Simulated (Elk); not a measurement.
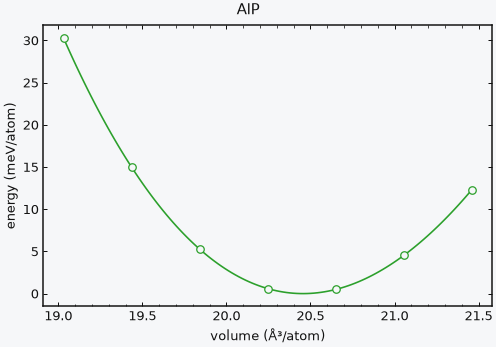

The picture above shows the energy against volume for AlP, space group F-43m (No. 216).

The given structure:
```
CELL_PARAMETERS angstrom
0.00000 2.72550 2.72550
2.72550 0.00000 2.72550
2.72550 2.72550 0.00000
ATOMIC_POSITIONS crystal
P 0.75000 0.75000 0.75000
Al 0.00000 0.00000 0.00000
```

Calculation (Elk 11.2.3 (patched build)): all-electron LAPW DFT, no spin polarisation; energies at scaled volumes of the given cell, shape and fractions fixed, counted from the fit's minimum, third-order Birch-Murnaghan fit. Level: PBEsol.

k mesh 8×8×8; occupations Fermi–Dirac; smearing width 0.05 eV; potentials APW+lo converged; program settings rgkmax 10.

This calculation gives: equilibrium volume 20.46 Å³/atom and bulk modulus 86.7 GPa.

Now Al is replaced by Ga on all its sites, which gives GaP in the same structure. What happens?

The equilibrium volume falls from 20.46 to 20.11 Å³/atom (−1.7 %) and the bulk modulus falls from 86.7 to 84.9 GPa (−2.1 %).

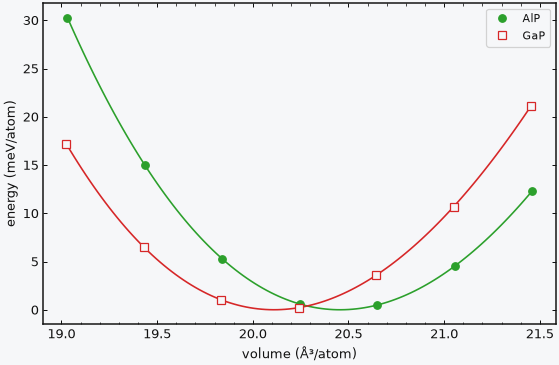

The two results together.

V0 and the bulk modulus come from third-order Birch–Murnaghan fits.

Of two timed runs behind this (PBEsol single point; inputs of 2 atoms), the shorter needed 4.8 min of wall time and the longer 6.8 min, on 4 threads of AMD EPYC 7R43 (Zen 3) or Intel Xeon 6975P-C (Granite Rapids). Launch command: `OMP_NUM_THREADS=4 elk`. The hosts were shared, so the times are rough.
